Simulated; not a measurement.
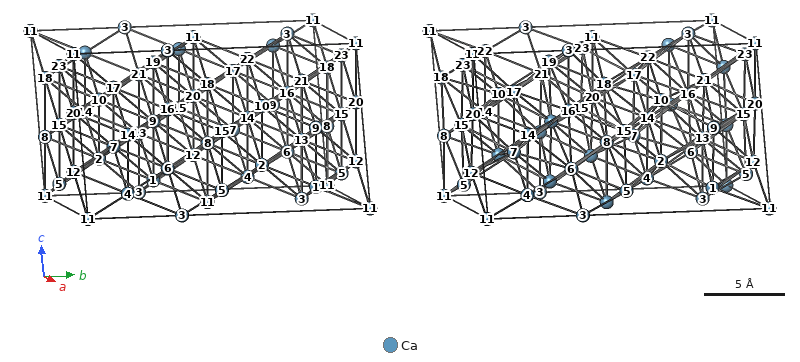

Two geometries of a defect cell of composition Ca, drawn at one scale. One is the start of a relaxation, the other its converged end. Style: ball-and-stick. Shown: the conventional cell (2 times the calculation's cell), slightly off an axis. Lengths and directions refer to the drawn axes.

Method: DFT PBEsol, scalar-relativistic, plane waves, PAW. Settings: plane-wave cutoff 420 eV; k-point mesh 4 × 4 × 4; occupations gaussian; smearing width 0.1 eV; no spin polarisation; atoms relaxed in a fixed cell; force threshold 0.02 eV/Å; at most 50 steps.

Which one is relaxed?

The right one is the relaxed one. Case: Ca vacancy, atoms relaxed. The energy falls by 0.274 eV per cell of the calculation in 4 accepted moves (5 points after the start). The largest force component goes from 0.18 to 0.011 eV/Å. 1 step only repeated the SCF at the same geometry. The largest moves, 0.37 Å, are those of Ca7 and Ca10. Ca10 goes along +c. The cell stays as it was. Near-neighbour distances that change, for instance: Ca10–Ca19 4.323 → 3.958 Å, Ca10–Ca22 4.323 → 3.999 Å, Ca14–Ca17 4.323 → 4.052 Å, Ca1–Ca19 4.323 → 4.073 Å.

Time and hardware: the PBEsol relaxation behind this (23 atoms in its input) took 6.5 min of wall time on 4 threads of Arm Neoverse V1, with a peak memory of 3.9 GiB. The command was `dft run input.yaml --threads 4 --pin off --max-ram 9216MiB --backend cpu --events-out ev --progress --plain --runs-dir out`. The host was shared, and the program was a development build.
